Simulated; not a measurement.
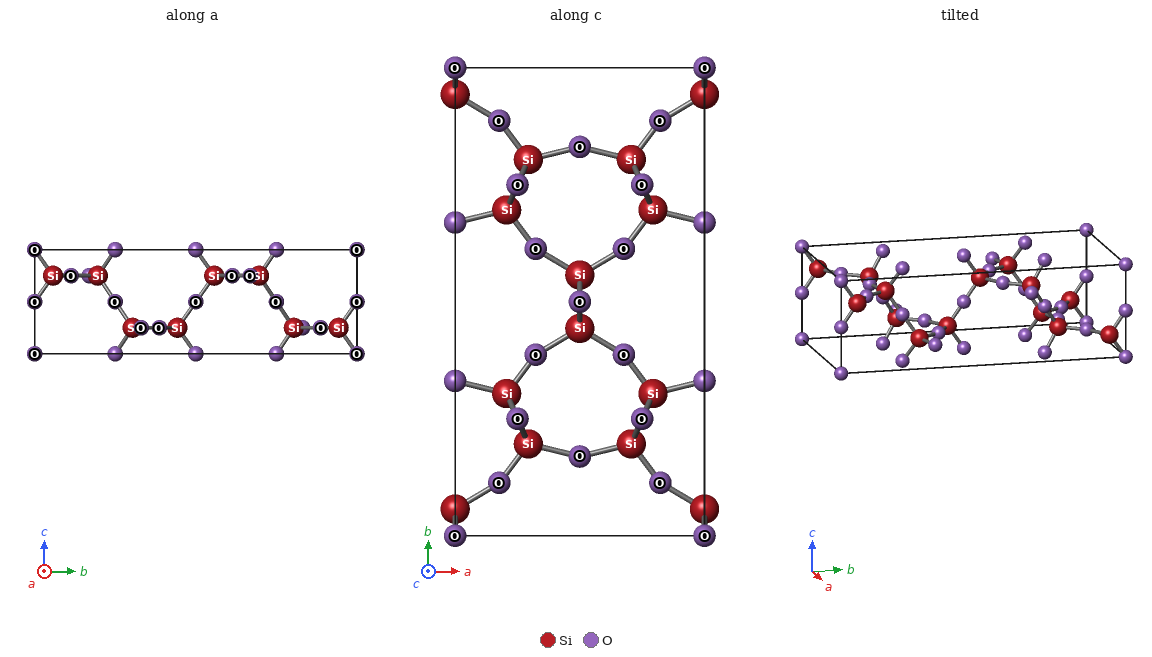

The image is a ball-and-stick drawing of a crystal, viewed along the a axis, along the c axis and slightly off an axis. The parallelepiped is the conventional unit cell.

Unit-cell dimensions: a = 8.660 Å, b = 16.257 Å, c = 5.251 Å, α = 90.00°, β = 90.00°, γ = 90.00°.

The composition is SiO2.

Give the crystal system and centring.

Base-centred orthorhombic.

What does the coordination shell of Si look like?

Each Si has four O in a distorted tetrahedral arrangement at about 1.6 to 1.8 Å.

Which atoms are bonded to O?

Two Si at about 1.6 to 1.8 Å.

The model was built from a structure listed in the Materials Project. The cell was then strained or its atoms displaced on purpose. A calculation with the program used it as input.

At this level of theory the run's own cell isn't at rest (stretched, at -13 GPa and force components up to 3.1 eV/Å), so its distances can differ from those at equilibrium, the more so the softer the solid.

The PBEsol single point behind this (18 atoms in its input) took 9.1 s of wall time on 4 threads of Arm Neoverse V2, with a peak memory of 1.1 GiB. The host was shared with other jobs. The program was a development build.
